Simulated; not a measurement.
# A bilayer of two TaS₂ sheets: a line through a two-coordinate scan, part 2 of 2

How does the energy of a bilayer of two TaS₂ sheets (6 atoms in the cell) vary with slide of the upper layer along the long diagonal of the hexagonal surface cell, from S4 above S3, at distance between the facing planes of atoms = 3.21 Å?

DFT PBE+D3(BJ), scalar-relativistic, plane waves, PAW. Earlier steps stand in the parts before.

## 7. The run at (2.57 Å, 3.21 Å)

input.yaml

```yaml
crystal:
  lattice:
    - [3.3435339237, 0.0, 0.0]
    - [-1.6717669619, 2.8955853164, 0.0]
    - [0.0, 0.0, 23.6702361997]
  atoms:
    - { symbol: S, position: [0.6666666667, 0.3333333333, 0.1901121713] }
    - { symbol: Ta, position: [0.0, 0.0, 0.2552808936] }
    - { symbol: S, position: [0.3333333333, 0.6666666667, 0.320449616] }
    - { symbol: S, position: [0.7777777778, 0.2222222222, 0.4560629648] }
    - { symbol: Ta, position: [0.1111111111, -0.1111111111, 0.5212316872] }
    - { symbol: S, position: [0.4444444444, 0.5555555556, 0.5864004095] }
basis:
  ecutwfc: 420
kpoints:
  mp_grid: { grid: [12, 12, 1] }
hamiltonian:
  xc: pbe
  dispersion: d3bj
scf:
  occupations: { method: gaussian, width: 0.1 }
output:
  forces: true
  eigenvalues: true
efield:
  axis: 3
  dipole_correction: true
  ramp_width: 0.04
```

On the command line:

```console
$ dft run input.yaml --threads 1 --pin off --max-ram 3072MiB --backend cpu --events-out ev --progress --plain --runs-dir out
```

Log (excerpt; [...] marks lines left out):

```text
[...]
SCF converged after 6 iterations
Free energy (F): -23480.973673 eV
[...]
E sigma→0 (E₀):  -23480.966137 eV
Entropy (-TS):   -0.015072 eV (-2.512 meV/atom)
Fermi energy:    2.781315 eV
Dipole field:    D = -0.000002 V/Å  (p = -0.000002 e·Å, saw-weighted, corrected)
Work function:   Φ+ = 5.0608 eV   Φ− = 5.0607 eV
Levels:          The Fermi level and band energies are counted from a zero that moves with the ramp; work functions are not
[...]
--- Forces (eV/Å), atoms counted from 1 ---
  atom   1  S     -0.00481081     0.00277752    -0.00277868
  atom   2  Ta     0.00647749    -0.00373978     0.10057958
  atom   3  S      0.00895301    -0.00516902     0.03112793
  atom   4  S     -0.00895382     0.00516949    -0.03114035
  atom   5  Ta    -0.00647649     0.00373920    -0.10056942
  atom   6  S      0.00480972    -0.00277690     0.00277111
[...]
--- Band table (eV; the first three rows and the last of 43) ---
[...]
```

Wall time 11 s (1 thread of Intel Xeon 6975P-C (Granite Rapids), shared host); peak memory 0.6 GiB.

From the log: work function 5.06 eV.

Energy on the map's scale: −472 mJ/m².

## 8. The run at (3.22 Å, 3.21 Å)

Changes to input.yaml since step 7:

```diff
@@ -9,5 +9,5 @@
     - { symbol: S, position: [0.3333333333, 0.6666666667, 0.320449616] }
-    - { symbol: S, position: [0.7777777778, 0.2222222222, 0.4560629648] }
-    - { symbol: Ta, position: [0.1111111111, -0.1111111111, 0.5212316872] }
-    - { symbol: S, position: [0.4444444444, 0.5555555556, 0.5864004095] }
+    - { symbol: S, position: [0.8888888889, 0.1111111111, 0.4560629648] }
+    - { symbol: Ta, position: [0.2222222222, -0.2222222222, 0.5212316872] }
+    - { symbol: S, position: [0.5555555556, 0.4444444444, 0.5864004095] }
 basis:
```

On the command line:

```console
$ dft run input.yaml --threads 1 --pin off --max-ram 3072MiB --backend cpu --events-out ev --progress --plain --runs-dir out
```

Log (excerpt; [...] marks lines left out):

```text
Warning: RAYON_NUM_THREADS=1 ignored (pool sized by the plan → 1); use --threads N
[...]
[... 4 set-up lines as earlier in the session ...]
[...]
Crystal: 6 atoms, lattice volume = 229.163 Å³
Basis set: ecut = 420 eV, 4555 PW (Γ), exchange–correlation on 48×48×320 points (8 copies of the dense FFT grid, shifted against one another)
Bands: 31, of which v1, the nominal top of the filled ones, is band 25 counted from 1 (24 counted from 0)
[... 1 set-up line as earlier in the session ...]
k-points: 43 of 144 (time reversal used)
[...]
SCF converged after 6 iterations
Free energy (F): -23480.969967 eV
[...]
E sigma→0 (E₀):  -23480.962361 eV
Entropy (-TS):   -0.015212 eV (-2.535 meV/atom)
Fermi energy:    2.787649 eV
Dipole field:    D = -0.000008 V/Å  (p = -0.000010 e·Å, saw-weighted, corrected)
Work function:   Φ+ = 5.0535 eV   Φ− = 5.0533 eV
Levels:          The Fermi level and band energies are counted from a zero that moves with the ramp; work functions are not
[...]
--- Forces (eV/Å), atoms counted from 1 ---
  atom   1  S     -0.00976731     0.00563916     0.00060054
  atom   2  Ta     0.00428112    -0.00247171     0.09385236
  atom   3  S      0.00372382    -0.00214995     0.02089932
  atom   4  S     -0.00372394     0.00215002    -0.02090444
  atom   5  Ta    -0.00428064     0.00247143    -0.09383706
  atom   6  S      0.00976649    -0.00563869    -0.00062423
[...]
--- Band table (eV; the first three rows and the last of 43) ---
[...]
```

Wall time 10 s (1 thread of Intel Xeon 6975P-C (Granite Rapids), shared host); peak memory 0.6 GiB.

This gives work function 5.05 eV.

That is −466 mJ/m² from the zero.

## 9. Point (3.86 Å, 3.21 Å)

Changes to input.yaml since step 8:

```diff
@@ -9,5 +9,5 @@
     - { symbol: S, position: [0.3333333333, 0.6666666667, 0.320449616] }
-    - { symbol: S, position: [0.8888888889, 0.1111111111, 0.4560629648] }
-    - { symbol: Ta, position: [0.2222222222, -0.2222222222, 0.5212316872] }
-    - { symbol: S, position: [0.5555555556, 0.4444444444, 0.5864004095] }
+    - { symbol: S, position: [1.0, 0.0, 0.4560629648] }
+    - { symbol: Ta, position: [0.3333333333, -0.3333333333, 0.5212316872] }
+    - { symbol: S, position: [0.6666666667, 0.3333333333, 0.5864004095] }
 basis:
```

On the command line:

```console
$ dft run input.yaml --threads 1 --pin off --max-ram 3072MiB --backend cpu --events-out ev --progress --plain --runs-dir out
```

Log (excerpt; [...] marks lines left out):

```text
[...]
SCF converged after 6 iterations
Free energy (F): -23480.972551 eV
[...]
E sigma→0 (E₀):  -23480.964916 eV
Entropy (-TS):   -0.015271 eV (-2.545 meV/atom)
Fermi energy:    2.789470 eV
Dipole field:    D = -0.000007 V/Å  (p = -0.000009 e·Å, saw-weighted, corrected)
Work function:   Φ+ = 5.0497 eV   Φ− = 5.0496 eV
Levels:          The Fermi level and band energies are counted from a zero that moves with the ramp; work functions are not
[...]
--- Forces (eV/Å), atoms counted from 1 ---
  atom   1  S     -0.00000000     0.00000000     0.00358170
  atom   2  Ta     0.00000000     0.00000000     0.09029272
  atom   3  S      0.00000000     0.00000000     0.02867959
  atom   4  S     -0.00000000    -0.00000000    -0.02868763
  atom   5  Ta    -0.00000000    -0.00000000    -0.09028843
  atom   6  S      0.00000000    -0.00000000    -0.00359090
[...]
--- Band table (eV; the first three rows and the last of 19) ---
[...]
```

It took 4.6 s on 1 thread of Intel Xeon 6975P-C (Granite Rapids), shared host; peak memory 0.5 GiB.

Read from this run: work function 5.05 eV.

That is −471 mJ/m² from the zero.

## 10. Grid point (4.50 Å, 3.21 Å)

Changes to input.yaml since step 9:

```diff
@@ -9,5 +9,5 @@
     - { symbol: S, position: [0.3333333333, 0.6666666667, 0.320449616] }
-    - { symbol: S, position: [1.0, 0.0, 0.4560629648] }
-    - { symbol: Ta, position: [0.3333333333, -0.3333333333, 0.5212316872] }
-    - { symbol: S, position: [0.6666666667, 0.3333333333, 0.5864004095] }
+    - { symbol: S, position: [1.1111111111, -0.1111111111, 0.4560629648] }
+    - { symbol: Ta, position: [0.4444444444, -0.4444444444, 0.5212316872] }
+    - { symbol: S, position: [0.7777777778, 0.2222222222, 0.5864004095] }
 basis:
```

On the command line:

```console
$ dft run input.yaml --threads 1 --pin off --max-ram 3072MiB --backend cpu --events-out ev --progress --plain --runs-dir out
```

Log (excerpt; [...] marks lines left out):

```text
Warning: RAYON_NUM_THREADS=1 ignored (pool sized by the plan → 1); use --threads N
[...]
[... 4 set-up lines as earlier in the session ...]
[...]
Crystal: 6 atoms, lattice volume = 229.163 Å³
Basis set: ecut = 420 eV, 4555 PW (Γ), exchange–correlation on 48×48×320 points (8 copies of the dense FFT grid, shifted against one another)
Bands: 31, of which v1, the nominal top of the filled ones, is band 25 counted from 1 (24 counted from 0)
[... 1 set-up line as earlier in the session ...]
k-points: 43 of 144 (time reversal used)
[...]
SCF converged after 6 iterations
Free energy (F): -23480.963010 eV
[...]
E sigma→0 (E₀):  -23480.955333 eV
Entropy (-TS):   -0.015354 eV (-2.559 meV/atom)
Fermi energy:    2.789373 eV
Dipole field:    D = -0.000006 V/Å  (p = -0.000008 e·Å, saw-weighted, corrected)
Work function:   Φ+ = 5.0536 eV   Φ− = 5.0535 eV
Levels:          The Fermi level and band energies are counted from a zero that moves with the ramp; work functions are not
[...]
--- Forces (eV/Å), atoms counted from 1 ---
  atom   1  S      0.01380381    -0.00796964    -0.00134108
  atom   2  Ta     0.00207095    -0.00119566     0.09468352
  atom   3  S      0.01159327    -0.00669338    -0.00092950
  atom   4  S     -0.01159435     0.00669400     0.00091811
  atom   5  Ta    -0.00206988     0.00119505    -0.09467320
  atom   6  S     -0.01380484     0.00797023     0.00133229
[...]
--- Band table (eV; the first three rows and the last of 43) ---
[...]
```

It took 10 s on 1 thread of Intel Xeon 6975P-C (Granite Rapids), shared host; peak memory 0.6 GiB.

From the log: work function 5.05 eV.

On the map this point reads −455 mJ/m².

## 11. Grid point (5.15 Å, 3.21 Å)

Changes to input.yaml since step 10:

```diff
@@ -9,5 +9,5 @@
     - { symbol: S, position: [0.3333333333, 0.6666666667, 0.320449616] }
-    - { symbol: S, position: [1.1111111111, -0.1111111111, 0.4560629648] }
-    - { symbol: Ta, position: [0.4444444444, -0.4444444444, 0.5212316872] }
-    - { symbol: S, position: [0.7777777778, 0.2222222222, 0.5864004095] }
+    - { symbol: S, position: [1.2222222222, -0.2222222222, 0.4560629648] }
+    - { symbol: Ta, position: [0.5555555556, -0.5555555556, 0.5212316872] }
+    - { symbol: S, position: [0.8888888889, 0.1111111111, 0.5864004095] }
 basis:
```

On the command line:

```console
$ dft run input.yaml --threads 1 --pin off --max-ram 3072MiB --backend cpu --events-out ev --progress --plain --runs-dir out
```

Log (excerpt; [...] marks lines left out):

```text
[...]
SCF converged after 6 iterations
Free energy (F): -23480.936326 eV
[...]
E sigma→0 (E₀):  -23480.928538 eV
Entropy (-TS):   -0.015575 eV (-2.596 meV/atom)
Fermi energy:    2.786163 eV
Dipole field:    D = -0.000001 V/Å  (p = -0.000002 e·Å, saw-weighted, corrected)
Work function:   Φ+ = 5.0669 eV   Φ− = 5.0669 eV
Levels:          The Fermi level and band energies are counted from a zero that moves with the ramp; work functions are not
[...]
--- Forces (eV/Å), atoms counted from 1 ---
  atom   1  S      0.01471052    -0.00849312    -0.01612003
  atom   2  Ta     0.00568383    -0.00328156     0.10888270
  atom   3  S      0.01651698    -0.00953608    -0.08713012
  atom   4  S     -0.01651875     0.00953711     0.08712130
  atom   5  Ta    -0.00568236     0.00328071    -0.10886953
  atom   6  S     -0.01471191     0.00849393     0.01609879
[...]
--- Band table (eV; the first three rows and the last of 43) ---
[...]
```

Run time: 10 s. Hardware: 1 thread of Intel Xeon 6975P-C (Granite Rapids), shared host; peak memory 0.59 GiB.

This gives work function 5.07 eV.

On the map this point reads −411 mJ/m².

## 12. What came out

This closing draws on all 2 parts.

| slide of the upper layer along the long diagonal of the hexagonal surface cell, from S4 above S3 (Å) | step | energy (mJ/m²) | slope (mJ/m² per Å) | binding energy against the separate layers (meV/Å²) |
| --- | --- | --- | --- | --- |
| 0.00 | 3 | −384 | 0 | −24.0 |
| 0.64 | 4 | −412 | −77 | −25.7 |
| 1.29 | 5 | −462 | −63 | −28.9 |
| 1.93 | 6 | −482 | 0 | −30.1 |
| 2.57 | 7 | −472 | 20 | −29.5 |
| 3.22 | 8 | −466 | −3 | −29.1 |
| 3.86 | 9 | −471 | 0 | −29.4 |
| 4.50 | 10 | −455 | 52 | −28.4 |
| 5.15 | 11 | −411 | 70 | −25.6 |

Energies count from the two layers apart. Slopes come from the forces (and the stress, where the cell changes), not from differences of energies.

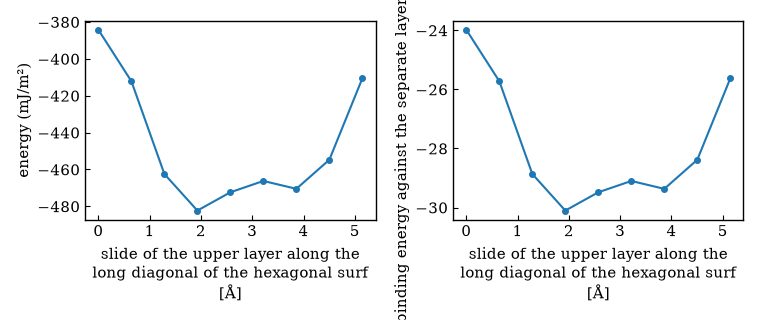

Energy and binding energy against the separate layers along the line.

What this shows: The lowest point of the line is at 1.93 Å, −482 mJ/m² from the zero. The line crosses 2 dips; the next, at 3.86 Å, lies 12 mJ/m² higher. A fit to energies and slopes at the lowest point and its two neighbours puts the minimum at 1.930 Å, with a curvature of about 79 mJ/m² per Å². The highest point computed, at 0.00 Å, lies 98 mJ/m² above the lowest. This is one cut through a surface in two coordinates; the map's lowest point lies off it. The runs treat Ta without spin-orbit coupling.
